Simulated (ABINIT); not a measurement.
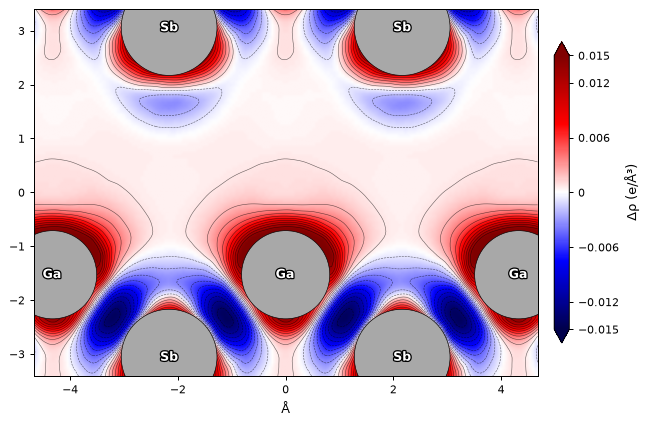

GaSb. Difference of the valence pseudo-densities of two functionals at the same geometry, on the (11̄0) plane of the calculation cell: one of PBEsol and r2SCAN less the other.

Both computed with ABINIT (plane waves, PAW), on the same k-point mesh. Grey discs cover the atomic cores.

Which was subtracted from which, and what does the map show?

It is PBEsol less r2SCAN. Against r2SCAN, PBEsol gives more density around Ga (+0.008 e/Å³ on average at 1.0 Å from the nucleus) and a change of −0.014 e/Å³ at the midpoint of Ga–Sb.

Timing: of two timed runs behind this (inputs of 2 atoms), the shorter needed 11 s of wall time and the longer 26 s, on one thread of Arm Neoverse V1. The hosts were shared with other jobs, which can slow a run.
